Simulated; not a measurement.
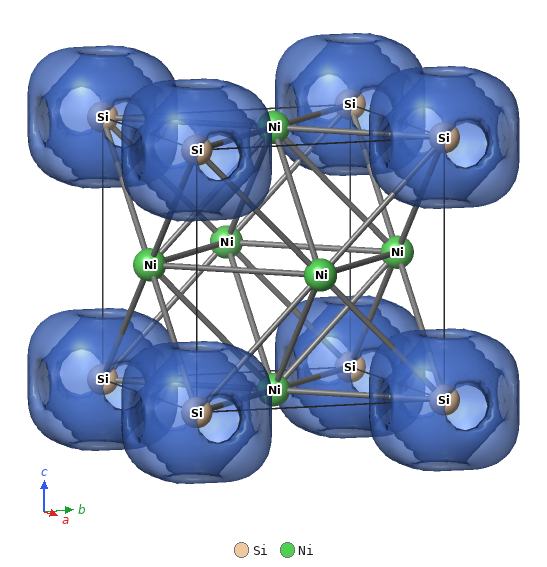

Figure. SiNi3. Isosurface of the electron localisation function at 0.6 (blue), seen slightly off an axis. Only the valence region is drawn (cores and ρ < 0.01 e/Å³ removed). Sticks mark near contacts.

Space group Pm-3m; computed pressure about −6 GPa in this cell; computed without spin polarisation.

All numbers below come from an electronic-structure code, DFT, PBE, PAW with the program's default frozen-core files, scalar-relativistic.

```xyz
4
Lattice="3.5420 0.0000 0.0000 0.0000 3.5420 0.0000 0.0000 0.0000 3.5420" Properties=species:S:1:pos:R:3 pbc="T T T"
Si    0.0000    0.0000    0.0000
Ni    0.0000    1.7710    1.7710
Ni    1.7710    0.0000    1.7710
Ni    1.7710    1.7710    0.0000
```

Where are the electrons localised?

Answer. The surface consists of one region wrapped around Si (its valence shell), counted in one cell of 4 atoms. Any copies at cell faces, edges or corners count once. Along the contacts the grid gives the following. Si–Ni (2.50 Å): the ELF peaks at about 0.65 in the valence shell of Si, 0.9 Å from its nucleus, and is about 0.40 at the midpoint. Ni–Ni (2.50 Å): the ELF is about 0.25 at the midpoint (no shared electron pair shows on this line).

Time and hardware: the run behind this (4 atoms in its input) took 1.2 s on 2 threads of Arm Neoverse V2, with a peak memory of 0.32 GiB. The command was `dft run input.yaml --threads 2 --pin off --max-ram 6144MiB --backend cpu --events-out ev --progress --plain --runs-dir out`. The host was shared with other jobs. The program was a development build.
